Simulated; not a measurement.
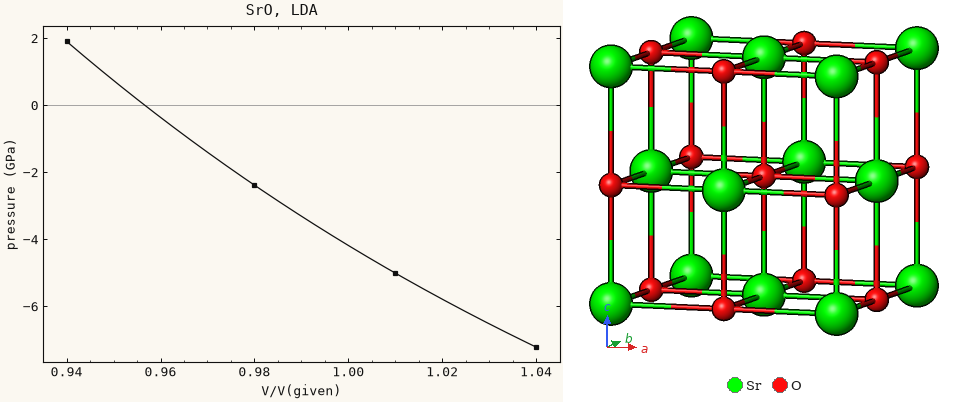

Computed with an electronic-structure code: periodic Kohn-Sham DFT of a crystal at fixed atoms, scaled to the stated factor times the given cell; pressure positive in compression. Level: LDA.

- method: frozen-core PAW
- relativity: scalar
- k mesh: 8×8×8
- occupations: Fermi–Dirac
- smearing width: 0.02 eV
- wave cutoff: 420 eV
- PAW set: soft_2

Starting cell:
```yaml
crystal:
  lattice:
    - [0.00000, 2.56980, 2.56980]
    - [2.56980, 0.00000, 2.56980]
    - [2.56980, 2.56980, 0.00000]
  atoms:
    - { symbol: Sr, position: [0.00000, 0.00000, 0.00000] }
    - { symbol: O, position: [0.50000, 0.50000, 0.50000] }
```

**Figure.** Pressure against V/V(given) for SrO, space group Fm-3m (No. 225). The conventional cell is drawn beside the plot.

V(given) is 16.97 Å³/atom.

The pressure falls from 1.907 GPa at V/V(given) 0.94 to −7.213 GPa at 1.04, and changes sign near 0.96.

Note: PAW files made with PBE.

Cost: 4 timed runs behind this (inputs of 2 atoms) took 1.8 to 2 s of wall time each, on one thread of Arm Neoverse V2. The hosts were shared, so the times are rough. The program was a development build.
